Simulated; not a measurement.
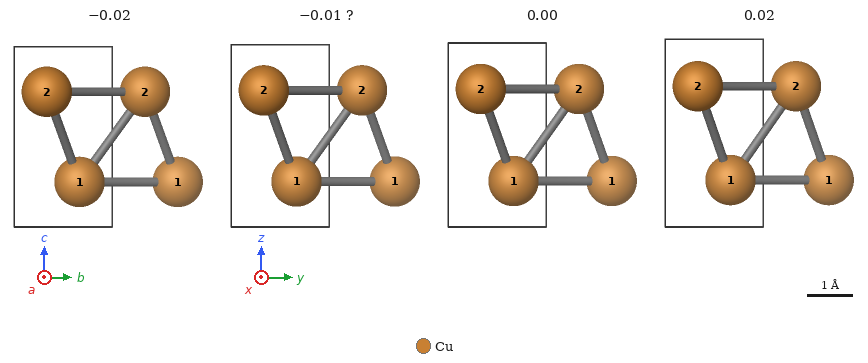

A scan of solid Cu (P6_3/mmc): the cell is strained along z alone, with the atoms kept at their fractional coordinates. x, y and z are the Cartesian axes of the input. The picture is a ball-and-stick view of the cell of the calculation, repeated 2 × 2 × 1 with one cell outlined, seen along the a axis.

Theory: DFT PBEsol, scalar-relativistic, plane waves, PAW. (plane-wave cutoff 420 eV; k-point mesh 24 × 24 × 12; occupations gaussian; smearing width 0.15 eV; no spin polarisation). Energies (free energies at the smearing named) are counted from the cell as listed in its source, which wasn't relaxed.

```tsv
strain	energy change (meV/atom)
−0.0200	3.98
−0.0150	2.13
−0.0100	?
−0.0050	0.16
0.0000	0.00
0.0050	0.36
0.0100	1.23
0.0150	2.57
0.0175	3.42
0.0200	4.38
```

One row is withheld. What is its energy?

Answer. A straight line between the two neighbours gives 1.15 meV/atom. A cubic through the four nearest rows (−0.0200, −0.0150, −0.0050, 0.0000) gives, with Lagrange weights, (−0.1667)(3.98) + (0.6667)(2.13) + (0.6667)(0.16) + (−0.1667)(0.00) = 0.86 meV/atom. The calculation gives 0.86 meV/atom, so the cubic is right to the digits shown and the straight line 0.29 meV/atom too high, as the curve bends upwards here.

The whole profile:

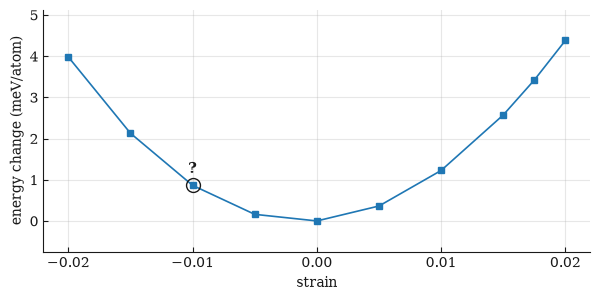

Run times: 10 of the runs behind this (PBEsol single point; inputs of 2 atoms) took 15 to 25 s of wall time each (median 20 s), on one thread of Arm Neoverse N1 or Intel Xeon at 2.5 GHz (Skylake/Cascade Lake). Launch command: `dft run input.yaml --threads 1 --pin off --max-ram 2560MiB --backend cpu --events-out ev --progress --plain --runs-dir out`. The hosts were shared with other jobs. The program was a development build.
